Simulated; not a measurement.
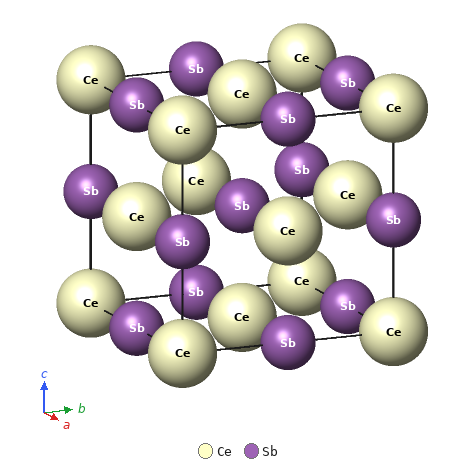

The crystal in a spheres-only representation, seen slightly off an axis. Atoms at the boundary of the conventional unit cell (the box) are drawn once for each face, edge or corner they touch.

Cell constants: a = 6.399 Å, b = 6.399 Å, c = 6.399 Å, α = 90.00°, β = 90.00°, γ = 90.00°.

Read off the composition.

CeSb. The cell holds 4 Ce, 4 Sb, counting shared atoms by their share.

What are the crystal system and the lattice centring?

Face-centred cubic.

Which space group does it belong to?

Fm-3m (No. 225), with Ce on 4a and Sb on 4b.

What structure family is shown?

Rock salt (NaCl type).

The model was built from a structure as deposited in the Crystallography Open Database. Earlier steps of the study may have refined or changed the cell and positions. A calculation with the program used it as input.

Timing: the run behind this (2 atoms in its input) took 10 s (wall time) on 3 threads of Arm Neoverse V1, with a peak memory of 0.47 GiB. The host was shared, so the time is rough. The program was a development build.
